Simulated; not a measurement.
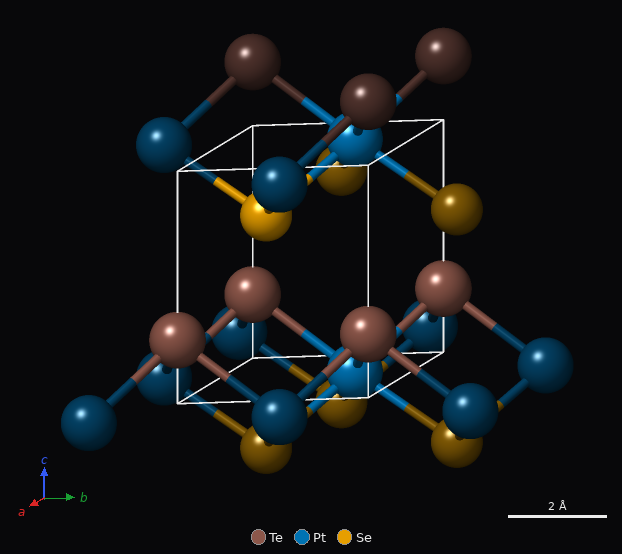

Crystal structure, ball-and-stick style, seen slightly off an axis. One conventional unit cell is framed, with atoms on its boundary repeated. Periodic images bonded to atoms of the box are shown as well, in fainter colours.

TePtSe, space group P3m1 (No. 156), a = 3.923 Å, b = 3.923 Å, c = 4.911 Å, α = 90.00°, β = 90.00°, γ = 120.00°. The cell started as a structure listed in the Materials Project. Earlier steps of the study may have refined or changed the cell and positions. It went into a calculation with the program.

This one geometry was computed with an electronic-structure code (DFT, plane waves, PAW) at four levels of theory: PBE+D3(BJ) with spin-orbit coupling, r2SCAN, PBE+D3(BJ) and PBEsol.

Q: Which level gives the highest pressure at this volume, and what does that say about its equilibrium volume?

A: Highest: r2SCAN (2.0 GPa), which points to the largest equilibrium volume. Lowest, with the smallest volume: PBEsol (-1.0 GPa). Levels within 0.5 GPa of each other can't be told apart.

Q: How does the band gap change with the level of theory?

A: All levels give a metal.

Q: Collect the results in a table.

A:
| level | cutoff (eV) | k-mesh of the run's cell | gap (eV) | pressure (GPa) |
| --- | --- | --- | --- | --- |
| PBE+D3(BJ) with spin-orbit coupling | 420 | 12×12×8 | metal | 0.1 |
| r2SCAN | 500 | 12×12×8 | metal | 2.0 |
| PBE+D3(BJ) | 420 | 12×12×8 | metal | 0.0 |
| PBEsol | 420 | 12×12×8 | metal | -1.0 |

Gaps are taken on the k-mesh, the band path or extra points of each run.

Wall times with 3 atoms in the input: PBE+D3(BJ) single point, 94 s; PBEsol single point, 97 s; r2SCAN single point, 2.7 min; PBE+D3(BJ) single point with spin-orbit coupling, 3.1 min. They ran on one thread (processor not recorded). The times give a sense of scale, and aren't a controlled comparison. The program was a development build.
